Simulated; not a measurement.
Read the following structure.

```
CELL_PARAMETERS angstrom
4.28330 0.00000 0.00000
0.00000 4.28330 0.00000
0.00000 0.00000 4.34660
ATOMIC_POSITIONS crystal
Ta 0.00000 0.00000 0.00000
Ta 0.50000 0.50000 0.00000
Ta 0.50000 0.00000 0.50000
Ta 0.00000 0.50000 0.50000
```

Q: What does this file describe?

A: The element is tantalum. Strictly the space group is I4/mmm (No. 139, within 0.01 Å). It is a distorted form of a face-centred cubic structure, space group Fm-3m (No. 225) within 0.25 Å: face-centred cubic (Cu type). The cell holds four atoms. About every Ta there are twelve Ta in a cuboctahedral arrangement at 3.03 to 3.05 Å. The bonds build a three-dimensional framework.

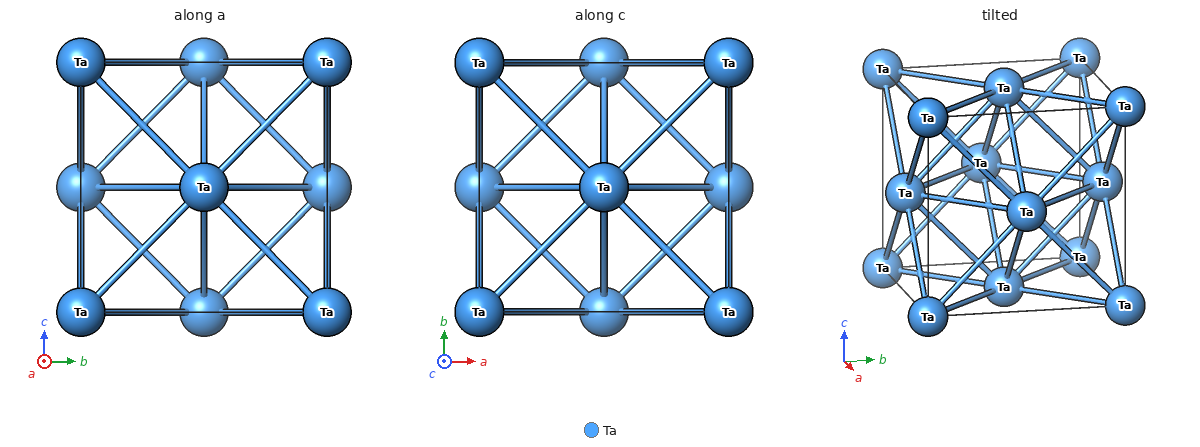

View along the a axis, along the c axis and slightly off an axis, drawn as a ball-and-stick model. Thin lines show the drawn cell (a repeat of the simulation cell), with boundary atoms drawn in all their periodic places.

Origin of the cell: a structure as deposited in the Crystallography Open Database. The cell was then strained or its atoms displaced on purpose. A calculation with the program used it as input.

At this level of theory the cell isn't at rest (stretched, at -15 GPa), so its distances can differ from those at equilibrium, the more so the softer the solid.

Cost: the PBEsol single point behind this needed 4 s of wall time on one thread (processor not recorded). The command was `dft run input.yaml --threads 1 --pin off --max-ram 1228MiB --backend cpu --events-out ev --progress --plain --runs-dir out`. The program was a development build.
